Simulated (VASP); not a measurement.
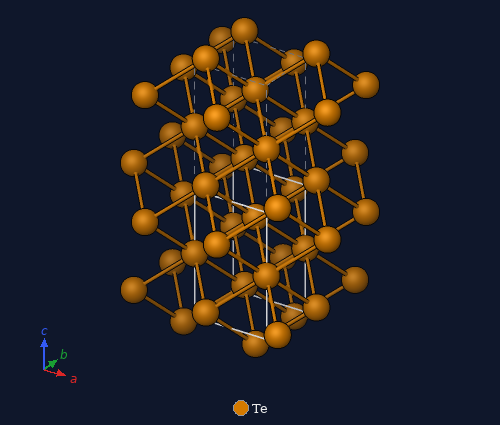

Te (space group R-3m, No. 166). Coordinates: the geometry relaxed with VASP Kohn-Sham DFT of a periodic cell, optB88-vdW, VASP PAW PBE potentials, recommended (VASP).

Bonds are taken as Te–Te below 3.6 Å. Simplification: prune 0- and 1-connected atoms, fold 2-connected ones into links.

**What kind of net remains, and which atoms are its nodes?**

A uninodal 6-connected, three-periodic net: Te is a 6-connected node.

**Does the net have a name?**

It is the pcu net, known from NaCl, ReO3 and the B-X framework of perovskite.

**Is the net interpenetrated?**

It is a single net, without interpenetration.

**How many nodes does the smallest cycle have?**

Four.

Timing: the optB88-vdW cell relaxation behind this needed 2.5 min of wall time on one MPI rank of Intel Xeon 6975P-C (Granite Rapids). The command was `mpirun -np 1 vasp_std > vasp.out`. The host was shared with other jobs, which can slow a run.
